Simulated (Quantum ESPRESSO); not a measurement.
# Si (Im-3m) in Quantum ESPRESSO: notebook

The runs below take Si through phonons, with PBE, rev-vdW-DF2.

All numbers are computed with Quantum ESPRESSO 7.5; they aren't measurements. Logs are shortened: lines on timing, memory, paths and dates and some standing lists are left out, and cuts for length are marked.

## Step 1: Starting point

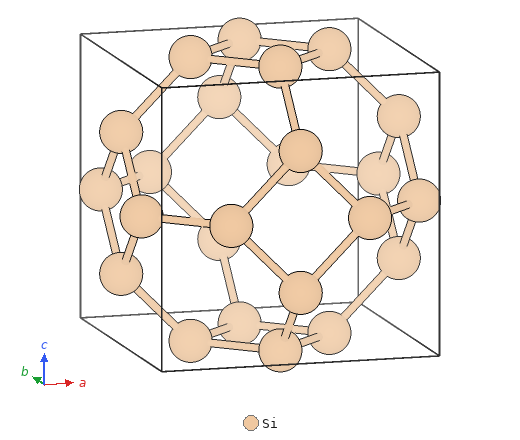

The structure, seen slightly off an axis (silicon light orange).

This isn't the form of Si at room conditions, which is diamond.

## Step 2: Phonons, PBE

Contents of pw.in:

```
&CONTROL
  calculation = 'scf'
  prefix = 'pwscf'
  outdir = './tmp'
  pseudo_dir = './pseudo'
  tprnfor = .true.
  tstress = .true.
  disk_io = 'low'
/
&SYSTEM
  ibrav = 0
  nat = 6
  ntyp = 1
  ecutwfc = 36
  nbnd = 19
  occupations = 'smearing'
  smearing = 'gaussian'
  degauss = 0.01469973
/
&ELECTRONS
  conv_thr = 1.2d-09
  electron_maxstep = 120
  mixing_beta = 0.5
/
ATOMIC_SPECIES
Si    28.0850 Si.upf
CELL_PARAMETERS angstrom
  -3.3360831900    3.3360831900    3.3360831900
   3.3360831900   -3.3360831900    3.3360831900
   3.3360831900    3.3360831900   -3.3360831900
ATOMIC_POSITIONS crystal
Si     0.5000000000    0.7500000000    0.2500000000
Si     0.2500000000    0.7500000000    0.5000000000
Si     0.2500000000    0.5000000000    0.7500000000
Si     0.5000000000    0.2500000000    0.7500000000
Si     0.7500000000    0.5000000000    0.2500000000
Si     0.7500000000    0.2500000000    0.5000000000
K_POINTS automatic
6 6 6 0 0 0
```

Contents of relax.in:

```
&CONTROL
  calculation = 'vc-relax'
  prefix = 'pwscf'
  outdir = './tmp'
  pseudo_dir = './pseudo'
  tprnfor = .true.
  tstress = .true.
  disk_io = 'low'
  nstep = 40
  forc_conv_thr = 0.0001
  etot_conv_thr = 1d-06
/
&SYSTEM
  ibrav = 0
  nat = 6
  ntyp = 1
  ecutwfc = 36
  nbnd = 19
  occupations = 'smearing'
  smearing = 'gaussian'
  degauss = 0.01469973
/
&ELECTRONS
  conv_thr = 1.2d-09
  electron_maxstep = 120
  mixing_beta = 0.5
/
&IONS
  ion_dynamics = 'bfgs'
/
&CELL
  cell_dynamics = 'bfgs'
  press = 0
  press_conv_thr = 0.2
/
ATOMIC_SPECIES
Si    28.0850 Si.upf
CELL_PARAMETERS angstrom
  -3.3360831900    3.3360831900    3.3360831900
   3.3360831900   -3.3360831900    3.3360831900
   3.3360831900    3.3360831900   -3.3360831900
ATOMIC_POSITIONS crystal
Si     0.5000000000    0.7500000000    0.2500000000
Si     0.2500000000    0.7500000000    0.5000000000
Si     0.2500000000    0.5000000000    0.7500000000
Si     0.5000000000    0.2500000000    0.7500000000
Si     0.7500000000    0.5000000000    0.2500000000
Si     0.7500000000    0.2500000000    0.5000000000
K_POINTS automatic
6 6 6 0 0 0
```

Contents of scf2.in:

```
&CONTROL
  calculation = 'scf'
  prefix = 'pwscf'
  outdir = './tmp'
  pseudo_dir = './pseudo'
  tprnfor = .true.
  tstress = .true.
  disk_io = 'low'
/
&SYSTEM
  ibrav = 0
  nat = 6
  ntyp = 1
  ecutwfc = 36
  nbnd = 19
  occupations = 'fixed'
/
&ELECTRONS
  conv_thr = 1d-13
  electron_maxstep = 120
  mixing_beta = 0.5
  startingpot = 'file'
  startingwfc = 'file'
/
ATOMIC_SPECIES
Si    28.0850 Si.upf
CELL_PARAMETERS angstrom
  -3.3656013324    3.3656013324    3.3656013324
   3.3656013324   -3.3656013324    3.3656013324
   3.3656013324    3.3656013324   -3.3656013324
ATOMIC_POSITIONS crystal
Si     0.5000000000    0.7500000000    0.2500000000
Si     0.2500000000    0.7500000000    0.5000000000
Si     0.2500000000    0.5000000000    0.7500000000
Si     0.5000000000    0.2500000000    0.7500000000
Si     0.7500000000    0.5000000000    0.2500000000
Si     0.7500000000    0.2500000000    0.5000000000
K_POINTS automatic
6 6 6 0 0 0
```

Contents of ph.in:

```
phonons of Si
&INPUTPH
  prefix = 'pwscf'
  outdir = './tmp'
  tr2_ph = 1d-16
  fildyn = 'dyn'
  niter_ph = 60
  alpha_mix(1) = 0.7
  epsil = .true.
/
0.0000000000 0.0000000000 0.0000000000
```

Contents of dynmat.in:

```
&INPUT
  fildyn = 'dyn'
  asr = 'crystal'
  lperm = .true.
  filout = 'dynmat.disp'
  fileig = 'dynmat.eig'
/
```

Contents of dynmat_lo.in:

```
&INPUT
  fildyn = 'dyn'
  asr = 'crystal'
  filout = 'dynmat_lo.disp'
  fileig = 'dynmat_lo.eig'
  q(1) = 1
  q(2) = 0
  q(3) = 0
/
```

Potentials or basis: PseudoDojo 0.4.1 SR PBE standard.

Run with:

```bash
> OMP_NUM_THREADS=1 pw.x -in pw.in > pw.out
> OMP_NUM_THREADS=1 pw.x -in relax.in > relax.out
> OMP_NUM_THREADS=1 pw.x -in scf2.in > scf2.out
> OMP_NUM_THREADS=1 ph.x -in ph.in > ph.out
> OMP_NUM_THREADS=1 dynmat.x -in dynmat.in > dynmat.out
> OMP_NUM_THREADS=1 dynmat.x -in dynmat_lo.in > dynmat_lo.out
```

pw.out:

```text
This program is part of the open-source Quantum ESPRESSO suite
     for quantum simulation of materials; please cite
[... 9 lines left out ...]
     --------------------
     sticks:   dense  smooth     PW     G-vecs:    dense   smooth      PW
     Sum        1279    1279    411                29101    29101    5425

     Using Slab Decomposition

     bravais-lattice index     =            0
     lattice parameter (alat)  =      10.9193  a.u.
     unit-cell volume          =    1002.2296 (a.u.)^3
     number of atoms/cell      =            6
     number of atomic types    =            1
     number of electrons       =        24.00
     number of Kohn-Sham states=           19
     kinetic-energy cutoff     =      36.0000  Ry
     charge density cutoff     =     144.0000  Ry
     scf convergence threshold =      1.2E-09
     mixing beta               =       0.5000
     number of iterations used =            8  plain     mixing
     Exchange-correlation= PBE
                           (   1   4   3   4   0   0   0)

     celldm(1)=  10.919339  celldm(2)=   0.000000  celldm(3)=   0.000000
     celldm(4)=   0.000000  celldm(5)=   0.000000  celldm(6)=   0.000000

     crystal axes: (cart. coord. in units of alat)
               a(1) = (  -0.577350   0.577350   0.577350 )
               a(2) = (   0.577350  -0.577350   0.577350 )
               a(3) = (   0.577350   0.577350  -0.577350 )

     reciprocal axes: (cart. coord. in units 2 pi/alat)
               b(1) = ( -0.000000  0.866025  0.866025 )
               b(2) = (  0.866025 -0.000000  0.866025 )
               b(3) = (  0.866025  0.866025  0.000000 )

     PseudoPot. # 1 for Si read from file:
     Si.upf
     Pseudo is Norm-conserving + core correction, Zval =  4.0
     Generated using ONCVPSP code by D. R. Hamann
     Using radial grid of 1510 points,  6 beta functions with:
                l(1) =   0
                l(2) =   0
                l(3) =   1
                l(4) =   1
                l(5) =   2
                l(6) =   2

     atomic species   valence    mass     pseudopotential
     Si                4.00    28.08500     Si( 1.00)

     48 Sym. Ops., with inversion, found

   Cartesian axes

     site n.     atom                  positions (alat units)
         1        Si     tau(   1) = (   0.2886751   0.0000000   0.5773503  )
         2        Si     tau(   2) = (   0.5773503   0.0000000   0.2886751  )
         3        Si     tau(   3) = (   0.5773503   0.2886751   0.0000000  )
         4        Si     tau(   4) = (   0.2886751   0.5773503   0.0000000  )
         5        Si     tau(   5) = (   0.0000000   0.2886751   0.5773503  )
         6        Si     tau(   6) = (   0.0000000   0.5773503   0.2886751  )

     number of k points=    16  Gaussian smearing, width (Ry)=  0.0147
                       cart. coord. in units 2pi/alat
        k(    1) = (   0.0000000   0.0000000   0.0000000), wk =   0.0092593
        k(    2) = (   0.1443376   0.1443376   0.0000000), wk =   0.1111111
        k(    3) = (   0.2886751   0.2886751   0.0000000), wk =   0.1111111
        k(    4) = (  -0.4330127  -0.4330127   0.0000000), wk =   0.0555556
        k(    5) = (   0.2886751   0.1443376   0.1443376), wk =   0.2222222
        k(    6) = (   0.4330127   0.2886751   0.1443376), wk =   0.4444444
[... 8 lines left out ...]
        k(   15) = (  -0.8660254  -0.1443376  -0.1443376), wk =   0.1111111
        k(   16) = (  -0.8660254  -0.8660254  -0.8660254), wk =   0.0092593

     Dense  grid:    29101 G-vectors     FFT dimensions: (  45,  45,  45)

     Initial potential from superposition of free atoms

     starting charge      23.9963, renormalised to      24.0000
     Starting wfcs are   24 randomized atomic wfcs

     Self-consistent Calculation

     iteration #  1     ecut=    36.00 Ry     beta= 0.50
     Davidson diagonalization with overlap
     ethr =  1.00E-02,  avg # of iterations =  3.8

     Threshold (ethr) on eigenvalues was too large:
     Diagonalizing with lowered threshold

     Davidson diagonalization with overlap
     ethr =  8.45E-04,  avg # of iterations =  1.9

     total energy              =     -50.67070777 Ry
     estimated scf accuracy    <       0.22130838 Ry

     iteration #  2     ecut=    36.00 Ry     beta= 0.50
     Davidson diagonalization with overlap
     ethr =  9.22E-04,  avg # of iterations =  1.1

     total energy              =     -50.67330897 Ry
     estimated scf accuracy    <       0.03112714 Ry

     iteration #  3     ecut=    36.00 Ry     beta= 0.50
     Davidson diagonalization with overlap
     c_bands:  1 eigenvalues not converged
     ethr =  1.30E-04,  avg # of iterations =  7.8

     total energy              =     -50.67591863 Ry
     estimated scf accuracy    <       0.00108482 Ry

     iteration #  4     ecut=    36.00 Ry     beta= 0.50
     Davidson diagonalization with overlap
     c_bands:  1 eigenvalues not converged
     ethr =  4.52E-06,  avg # of iterations =  8.3

     total energy              =     -50.67614154 Ry
     estimated scf accuracy    <       0.00005655 Ry

     iteration #  5     ecut=    36.00 Ry     beta= 0.50
     Davidson diagonalization with overlap
     c_bands:  1 eigenvalues not converged
     ethr =  2.36E-07,  avg # of iterations =  4.1

     total energy              =     -50.67615590 Ry
     estimated scf accuracy    <       0.00001148 Ry

     iteration #  6     ecut=    36.00 Ry     beta= 0.50
     Davidson diagonalization with overlap
     ethr =  4.78E-08,  avg # of iterations =  2.1

     total energy              =     -50.67615640 Ry
     estimated scf accuracy    <       0.00000088 Ry

     iteration #  7     ecut=    36.00 Ry     beta= 0.50
     Davidson diagonalization with overlap
     ethr =  3.66E-09,  avg # of iterations =  2.8

     total energy              =     -50.67615669 Ry
     estimated scf accuracy    <       0.00000007 Ry

     iteration #  8     ecut=    36.00 Ry     beta= 0.50
     Davidson diagonalization with overlap
     ethr =  2.86E-10,  avg # of iterations =  2.6

     End of self-consistent calculation

          k = 0.0000 0.0000 0.0000 (  3589 PWs)   bands (ev):

    -7.4538  -2.9152  -2.9152  -2.7844  -2.7844  -2.7844   1.4654   1.4654
     1.4654   2.2465   2.2465   2.2465   6.3767   6.3767   6.3767   6.8782
     7.2053   7.2053  11.1068

          k = 0.1443 0.1443 0.0000 (  3653 PWs)   bands (ev):

    -7.3158  -4.0587  -3.4700  -2.8670  -2.0438  -1.6362   1.1394   1.2235
     1.7838   2.1203   2.4106   2.7043   5.5299   5.8485   6.5197   7.2406
     7.8972   8.4576   9.8176

          k = 0.2887 0.2887 0.0000 (  3671 PWs)   bands (ev):

    -6.9209  -5.1356  -3.8543  -3.0148  -1.1584  -0.5560   0.7903   0.8315
     1.5949   2.4160   2.5296   3.3467   5.2688   5.8154   6.9194   7.7472
     7.9831   8.2032   8.4786

          k =-0.4330-0.4330 0.0000 (  3658 PWs)   bands (ev):

    -6.5112  -5.7796  -3.9851  -3.0817  -0.6142   0.1057   0.4878   0.6648
     1.1117   2.2605   3.0155   3.6381   5.4998   6.6404   6.9979   7.1328
     7.2865   7.4213   7.9930

          k = 0.2887 0.1443 0.1443 (  3675 PWs)   bands (ev):

    -7.0469  -4.7776  -4.0744  -2.5356  -1.8042  -0.6280   0.6050   1.4643
     1.4962   2.2354   2.8089   2.8686   5.1751   6.0553   6.3421   7.9917
     8.2915   8.3687   8.8434

          k = 0.4330 0.2887 0.1443 (  3657 PWs)   bands (ev):

    -6.5636  -5.5927  -4.4212  -2.4717  -1.2472   0.2037   0.4150   0.8678
     1.4998   2.5399   2.6609   3.1859   5.5740   6.3165   6.7682   7.1890
     7.5533   7.9039   8.5518

          k = 0.5774 0.2887 0.2887 (  3652 PWs)   bands (ev):

    -6.0639  -6.0639  -4.7653  -1.7243  -1.7243  -0.0522   0.6282   1.1156
     2.0876   2.0876   2.7667   2.7667   5.9331   6.4211   6.4211   7.3131
     7.3131   8.2984   9.0496

          k = 0.2887 0.2887 0.2887 (  3646 PWs)   bands (ev):

    -6.6536  -5.0834  -5.0834  -1.7777  -0.7050  -0.7050   0.0596   1.5699
     1.5699   2.2632   2.4891   2.4891   6.2389   6.2389   6.3142   7.2189
     7.2189   9.1737   9.3340

          k = 0.4330 0.4330 0.2887 (  3670 PWs)   bands (ev):

    -6.1779  -5.7694  -5.2012  -1.4432  -0.5631  -0.1345  -0.0597   1.1792
     1.3394   2.1730   2.4034   2.5811   6.5660   6.5751   6.7455   6.8106
     7.4998   8.1339   8.4451

          k = 0.0000 0.0000 0.2887 (  3640 PWs)   bands (ev):

    -7.1820  -4.5507  -2.9609  -2.9556  -2.9556  -0.5352   1.2916   1.3155
     1.3155   1.6747   3.0743   3.0743   4.8217   6.6431   6.6431   7.3919
     7.4869   9.0604   9.0604

          k =-0.0000-0.1443 0.4330 (  3662 PWs)   bands (ev):

    -6.8009  -5.2802  -3.6502  -3.1124  -2.2407   0.3858   0.7176   1.1260
     1.4470   2.3209   3.2346   3.6247   4.7197   6.4019   6.7291   7.5637
     7.9034   7.9521   8.6467

          k =-0.8660-0.2887-0.2887 (  3660 PWs)   bands (ev):

    -6.3983  -5.8205  -3.8730  -3.1829  -1.8212  -0.0981   1.0183   1.3992
     1.5356   2.8224   2.8860   3.8729   5.2016   5.9013   6.3074   7.4859
     8.0863   8.0978   8.6382

          k =-0.7217-0.1443-0.2887 (  3645 PWs)   bands (ev):

    -6.3637  -5.7789  -4.0390  -2.8133  -2.3982  -0.3218   1.0779   1.8478
     2.0663   2.4666   3.4712   3.5848   5.0515   5.7863   6.0807   7.8420
     7.9015   8.3316   8.7620

          k =-0.0000-0.0000 0.5774 (  3644 PWs)   bands (ev):

    -6.4710  -5.5854  -3.2826  -3.2826  -3.1618  -0.4754   1.8140   1.8140
     2.1784   2.2451   4.0253   4.0253   4.4523   5.9612   5.9612   7.7974
     8.2680   8.3030   8.3030

          k =-0.8660-0.1443-0.1443 (  3636 PWs)   bands (ev):

    -6.1189  -5.8969  -3.6066  -3.3582  -2.9577  -0.9019   1.8697   2.0439
     2.5870   3.2987   3.8585   4.1991   4.8271   5.1064   5.3403   7.9479
     8.0169   8.3996   8.5153

          k =-0.8660-0.8660-0.8660 (  3564 PWs)   bands (ev):

    -5.9328  -5.9328  -3.4358  -3.4358  -3.4358  -1.2694   2.4981   2.4981
     2.4981   4.3380   4.3380   4.3380   4.6868   4.6868   4.6868   7.2980
     7.5454   7.9646   8.5914

     the Fermi energy is     4.3879 ev

!    total energy              =     -50.67615671 Ry
     estimated scf accuracy    <          2.0E-10 Ry
     smearing contrib. (-TS)   =      -0.00060016 Ry
     internal energy E=F+TS    =     -50.67555656 Ry

     The total energy is F=E-TS. E is the sum of the following terms:
     one-electron contribution =       1.04147764 Ry
     hartree contribution      =       8.50688010 Ry
     xc contribution           =     -18.47911421 Ry
     ewald contribution        =     -41.74480009 Ry

     convergence has been achieved in   8 iterations

     Forces acting on atoms (cartesian axes, Ry/au):

     atom    1 type  1   force =    -0.00000000    0.00000000    0.00000000
     atom    2 type  1   force =    -0.00000000   -0.00000000   -0.00000000
     atom    3 type  1   force =     0.00000000   -0.00000000    0.00000000
     atom    4 type  1   force =     0.00000000   -0.00000000   -0.00000000
     atom    5 type  1   force =    -0.00000000    0.00000000   -0.00000000
     atom    6 type  1   force =     0.00000000    0.00000000    0.00000000

     Total force =     0.000000     Total SCF correction =     0.000000

     Computing stress (Cartesian axis) and pressure

          total   stress  (Ry/bohr**3)                   (kbar)     P=       18.72
   0.00012726   0.00000000  -0.00000000           18.72        0.00       -0.00
   0.00000000   0.00012726  -0.00000000            0.00       18.72       -0.00
  -0.00000000  -0.00000000   0.00012726           -0.00       -0.00       18.72

=------------------------------------------------------------------------------=
   JOB DONE.
=------------------------------------------------------------------------------=
```

Wall time 14 min (1 thread of Arm Neoverse V2, shared host); peak memory 0.1 GiB.

Results:

```
Free energy                             : -689.5046 eV
Relaxed volume                          : 25.42 Å³/atom
Relaxed cell                            : a = 5.829 Å, b = 5.829 Å, c = 5.829 Å, α = 109.47°, β = 109.47°, γ = 109.47°
Space group after relaxing              : Im-3m (No. 229)
Pressure after relaxing                 : 0.0 GPa
Band gap on the k mesh                  : 0.16 eV, indirect (least direct gap 0.37 eV)
Electronic dielectric tensor (diagonal) : 10.09
Born charges (mean of the diagonal)     : Si -0.00 e
Highest phonon frequency at Γ           : 480 cm⁻¹
Static dielectric tensor (diagonal)     : 10.11
```

Step by step:
```
step  energy change (eV)  largest force (eV/Å)  pressure (GPa)  volume (Å³)
   1              0.0000                0.0000            1.87       148.52
   2             -0.0135                0.0000            1.17       149.94
   3             -0.0214                0.0000            0.44       151.51
   4             -0.0227                0.0000            0.01       152.47
   5             -0.0227                0.0000            0.00       152.49
```

Final structure:
```
CELL_PARAMETERS angstrom
-3.36560 3.36560 3.36560
3.36560 -3.36560 3.36560
3.36560 3.36560 -3.36560
ATOMIC_POSITIONS crystal
Si 0.50000 0.75000 0.25000
Si 0.25000 0.75000 0.50000
Si 0.25000 0.50000 0.75000
Si 0.50000 0.25000 0.75000
Si 0.75000 0.50000 0.25000
Si 0.75000 0.25000 0.50000
```

Levels at points of the mesh, in eV from the valence-band top:
```csv
k point,band 9,band 10,band 11,band 12,band 13,band 14,band 15,band 16
"(0.00, 0.00, 0.00)",-2.78,-2.02,-2.02,-2.02,2.06,2.06,2.06,2.63
"(0.00, 0.00, -0.50)",-3.15,-2.02,-1.28,-0.68,1.18,2.32,2.61,2.79
"(-0.50, -0.50, -0.50)",-1.78,0.00,0.00,0.00,0.37,0.37,0.37,2.90
```

Phonon frequencies in cm⁻¹ (negative: imaginary):
```csv
q point,frequencies
"(0.000, 0.000, 0.000)",-1 -1 -1 69 69 69 195 367 367 367 421 421 421 453 453 453 480 480
```

Electronic dielectric tensor:
```
10.09  0.00  0.00
 0.00 10.09  0.00
 0.00  0.00 10.09
```

Born effective charge tensors (e):
atom 1, Si
```
 0.38  0.00  0.00
 0.00 -0.20  0.00
 0.00  0.00 -0.20
```
atom 2, Si
```
-0.20  0.00  0.00
 0.00 -0.20  0.00
 0.00  0.00  0.38
```
atom 3, Si
```
-0.20  0.00  0.00
 0.00  0.38  0.00
 0.00  0.00 -0.20
```
atom 4, Si
```
 0.38  0.00  0.00
 0.00 -0.20  0.00
 0.00  0.00 -0.20
```
atom 5, Si
```
-0.20  0.00  0.00
 0.00  0.38  0.00
 0.00  0.00 -0.20
```
atom 6, Si
```
-0.20  0.00  0.00
 0.00 -0.20  0.00
 0.00  0.00  0.38
```

Optical modes at Γ, degenerate ones joined, polar ones without the macroscopic field:
```tsv
cm⁻¹	components	symmetry	active in	IR intensity, summed ((D/Å)²/amu)
69	3	T1g	silent	0.00
195	1	A2g	silent	0.00
367	3	T2u	silent	0.00
421	3	T2g	Raman	0.00
453	3	T1u	IR	1.09
480	2	Eg	Raman	0.00
```

Static dielectric tensor, electrons and zone-centre modes:
```
10.11  0.00  0.00
 0.00 10.11  0.00
 0.00  0.00 10.11
```

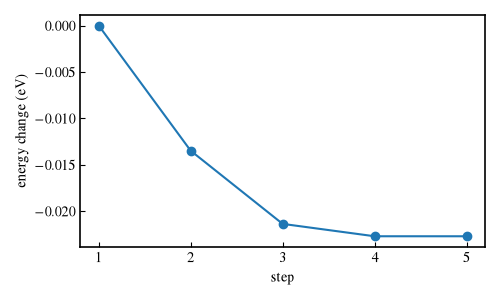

Energy along the run.

Caveat: the mesh is thin for the dielectric tensor, Born charges and intensities, which usually come out too large; on a mesh that holds Γ this program's dielectric tensor can be off by some percent beyond the error of the mesh. A k mesh can miss the band edges.

(Part 1 of 2 ends here.)
